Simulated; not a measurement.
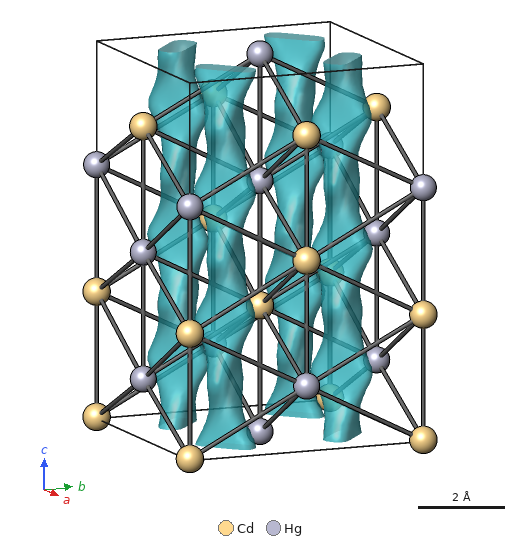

Crystal voids of CdHg (Amm2, No. 38): the teal surface encloses the regions where the procrystal electron density, the sum of the densities of spherically averaged neutral Hartree-Fock atoms, is below 0.01 e/bohr³ (1×1×1 cells, view slightly off an axis). No self-consistent density enters. Pale faces close the region where the drawn box cuts it. From Rb on the atoms have core potentials, so only their outer electrons count. The usual level for crystal voids is 0.002 e/bohr³; this crystal has almost no region below it, so a higher level is used, which marks the interstitial space of lowest density.

Source of the atomic positions: the end point of a relaxation with DFT PBE, scalar-relativistic, plane waves, PAW.

```yaml
crystal:
  lattice:
    - [5.54575, 0.00000, 0.00000]
    - [0.00000, 5.91172, 0.00000]
    - [0.00000, 0.00000, 8.96641]
  atoms:
    - { symbol: Cd, position: [0.00000, 0.00000, 0.00460] }
    - { symbol: Hg, position: [0.50000, 0.00000, 0.16059] }
    - { symbol: Hg, position: [0.50000, 0.00000, 0.49623] }
    - { symbol: Cd, position: [0.00000, 0.00000, 0.33634] }
    - { symbol: Hg, position: [0.00000, 0.00000, 0.67228] }
    - { symbol: Cd, position: [0.50000, 0.00000, 0.82995] }
    - { symbol: Cd, position: [0.00000, 0.50000, 0.50460] }
    - { symbol: Hg, position: [0.50000, 0.50000, 0.66059] }
    - { symbol: Hg, position: [0.50000, 0.50000, 0.99623] }
    - { symbol: Cd, position: [0.00000, 0.50000, 0.83634] }
    - { symbol: Hg, position: [0.00000, 0.50000, 0.17228] }
    - { symbol: Cd, position: [0.50000, 0.50000, 0.32995] }
```

### What share of the cell is void by this measure?

The voids take about 10 % of the cell (31 Å³ of 294.0 Å³) and are bounded by about 130 Å² of surface per cell.

### Are the voids connected in the whole crystal?

Where they connect, they form one-dimensional channels along [001].

### How low does the density fall, and where?

To about 0.0074 e/bohr³ near 0.25, 0.25, 0.27 (fractional), 2.1 Å from the nearest nucleus.

### At what density do the voids first join through the crystal?

At about 0.0077 e/bohr³, as one-dimensional channels along [001].

Run time: the PBE cell relaxation behind this (6 atoms in its input) took 7.4 min (wall time) on one thread (processor not recorded). The program was a development build.
